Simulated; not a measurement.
**Run report: CaS, elastic-constant calculation**

- system: CaS (Fm-3m, 2 atoms in the cell)
- method: DFT, PBEsol, plane waves, PAW

The structure derives from an entry of the Crystallography Open Database.

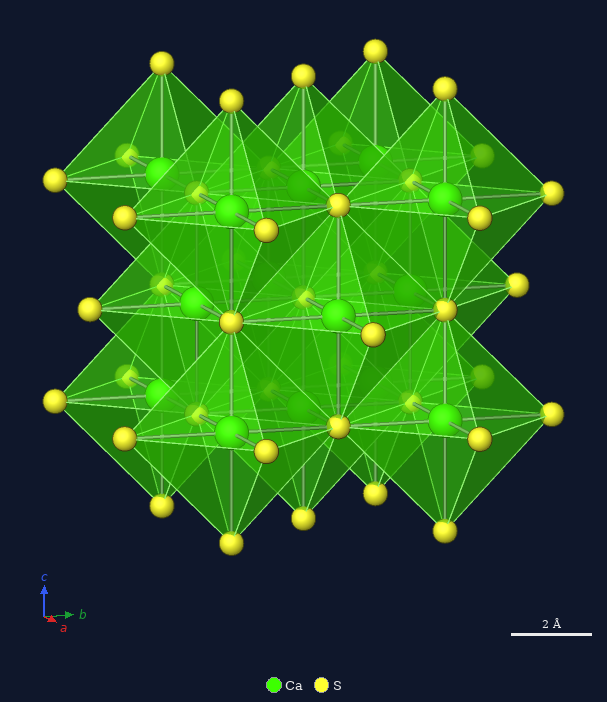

**Figure 1.** The input geometry (polyhedral view of the cell 4 times as large as that of the calculation, set on its symmetry axes, seen slightly off an axis; polyhedra are completed across the faces of the cell).

What the run reported:

| quantity | value |
| --- | --- |
| outcome | refused by the program |
| space group (tolerance 0.01 Å) | Fm-3m (225) |
| hardware | 1 thread of Intel Xeon @ 2.90GHz (Ice Lake), 32 GiB of memory available, shared host |

A setting was made wrong on purpose: a value of the wrong type. The program refused the input: “YAML parse error: error: line 13 column 13: invalid u64 --> <input>:13:13 | 11 | scf: 12 | occupations: { method: fixed } 13 | max_iter: 2.5 | ^ invalid u64 14 | hamiltonian: 15 | xc: pbesol |”

The input:
```yaml
crystal:
  lattice:
    - [0.0, 2.81717050823, 2.81717050823]
    - [2.81717050823, 0.0, 2.81717050823]
    - [2.81717050823, 2.81717050823, 0.0]
  atoms:
    - { symbol: Ca, position: [0.0, 0.0, 0.0] }
    - { symbol: S, position: [0.5, 0.5, 0.5] }
kpoints:
  mp_grid: { grid: [6, 6, 6] }
scf:
  occupations: { method: fixed }
  max_iter: 2.5
hamiltonian:
  xc: pbesol
  pseudopotentials: { kind: paw }
elastic:
  mode: relaxed_ion
  stencil: two_point
  amplitude: 0.003
```

Launched with:
```bash
dft run input.yaml --threads 1 --pin off --max-ram 2048MiB --backend cpu --events-out ev --progress --plain --runs-dir out
```

The program's output:
```
Error: YAML parse error: error: line 13 column 13: invalid u64
  --> <input>:13:13
   |
11 | scf:
12 |   occupations: { method: fixed }
13 |   max_iter: 2.5
   |             ^ invalid u64
14 | hamiltonian:
15 |   xc: pbesol
   |
```

The run behind this (2 atoms in its input) lasted 0.03 s of wall time on one thread of Intel Xeon Platinum 8375C (Ice Lake). The machine was shared with other jobs. The program was a development build.
